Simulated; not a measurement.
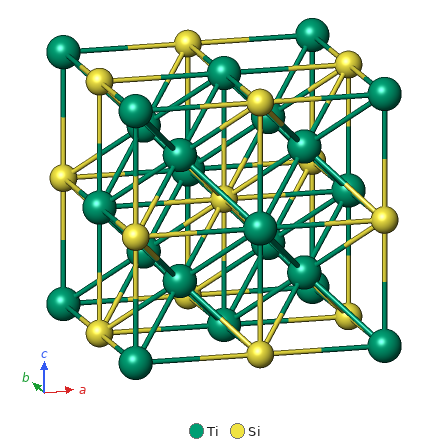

System: Ti₃Si, space group Fm-3m (No. 225). The picture shows the conventional cell.

Structure:
```
CELL_PARAMETERS angstrom
0.00000 3.14436 3.14436
3.14436 0.00000 3.14436
3.14436 3.14436 0.00000
ATOMIC_POSITIONS crystal
Ti 0.00000 0.00000 0.00000
Ti 0.25000 0.25000 0.25000
Ti 0.75000 0.75000 0.75000
Si 0.50000 0.50000 0.50000
```

Computed with an electronic-structure code: plane-wave DFT, no spin polarisation; energies at scaled volumes of the given cell, shape and fractions fixed, counted from the fit's minimum, third-order Birch-Murnaghan fit. Level: PBEsol.

```json
{"setting": "k mesh", "value": "7×7×7"}
{"setting": "occupations", "value": "Fermi–Dirac"}
{"setting": "smearing width", "value": "0.05 eV"}
{"setting": "potentials", "value": "built-in PAW"}
{"setting": "wave cutoff", "value": "420 eV"}
{"setting": "density cutoff", "value": "1680 eV"}
```

What does the calculation give for the energy and pressure against volume? The volume takes the values 14.61, 14.92, 15.23, 15.54, 15.86, 16.17, 16.48 Å³/atom.

A third-order Birch–Murnaghan fit gives V0 = 14.97 Å³/atom, B0 = 142 GPa and B′ = 3.9. The energy is 3.97 meV/atom at volume 14.61 Å³/atom and 57.47 meV/atom at 16.48 Å³/atom; the lowest computed point is at volume 14.92 Å³/atom (0.07 meV/atom), and no other minimum shows. The pressure falls from 3.61 GPa at volume 14.61 Å³/atom to −11.30 GPa at 16.48 Å³/atom, and changes sign near 14.97 Å³/atom.

```
volume (Å³/atom)  energy (meV/atom)  pressure (GPa)
           14.61               3.97            3.61
           14.92               0.07            0.46
           15.23               1.99           -2.39
           15.54               9.18           -4.97
           15.86              21.12           -7.30
           16.17              37.36           -9.40
           16.48              57.47          -11.30
```

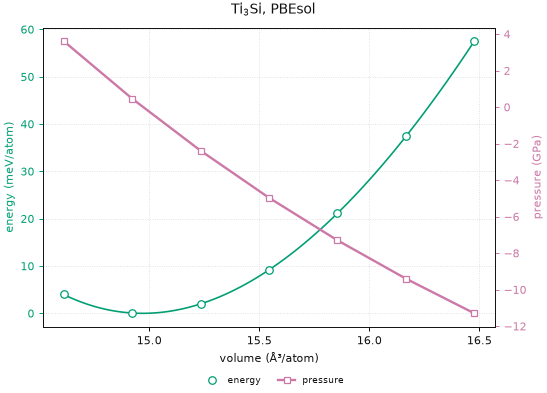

Cost: a run of the PBEsol equation of state behind this (4 atoms in its input) needed 11 s of wall time on one thread of Intel Xeon at 2.3 GHz. The host was shared, so the time is rough. The program was a development build.
